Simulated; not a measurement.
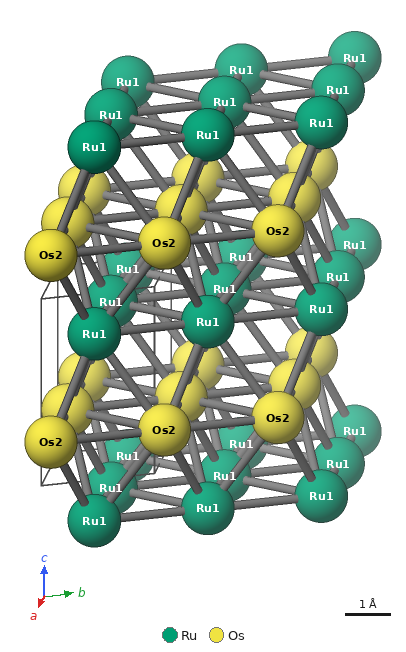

The starting point is crystalline OsRu (set up in P-6m2). Style: ball-and-stick. Shown: the cell of the calculation, repeated 3 × 3 × 2 with one cell outlined, from a free direction.

Level of theory: DFT PBE, scalar-relativistic, plane waves, PAW. Settings: plane-wave cutoff 420 eV; k-point mesh 18 × 18 × 10; occupations gaussian; smearing width 0.1 eV; no spin polarisation.

Now this is done to it. Strain along c alone, −4.0 %, is applied. Symmetry leaves the atoms no freedom, so this is a single point.

Input file:
```yaml
crystal:
  lattice:
    - [2.7351883435, 0.0, 0.0]
    - [-1.3675941718, 2.3687425896, 0.0]
    - [0.0, 0.0, 4.1549445695]
  atoms:
    - { symbol: Ru, position: [0.3333333333, 0.6666666667, 0.0] }
    - { symbol: Os, position: [0.6666666667, 0.3333333333, 0.5] }
basis:
  ecutwfc: 420
kpoints:
  mp_grid: { grid: [18, 18, 10] }
hamiltonian:
  xc: pbe
scf:
  occupations: { method: gaussian, width: 0.1 }
output:
  forces: true
  stress: true
  eigenvalues: true
```

Predict the response.

It costs 53.9 meV per atom. Pressure: 0.0 GPa before, 17.4 GPa after. The principal stresses (compression positive) are 32.4 GPa along c and 9.8 GPa across it. All forces vanish by symmetry. Among the bonded contacts that change: Os–Ru 2.679 → 2.610 Å. The space group stays P-6m2 (No. 187).

Drawn alike, the variant:

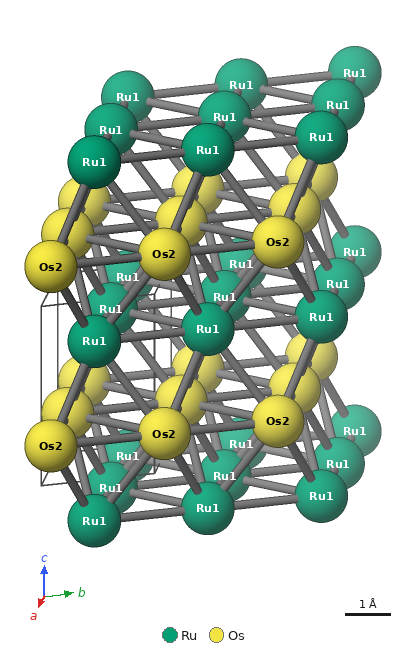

Cost: of two of the runs behind this (PBE single point; inputs of 2 atoms), the shorter took 7.3 s of wall time and the longer 7.4 s, on one thread (processor not recorded). The program was a development build.
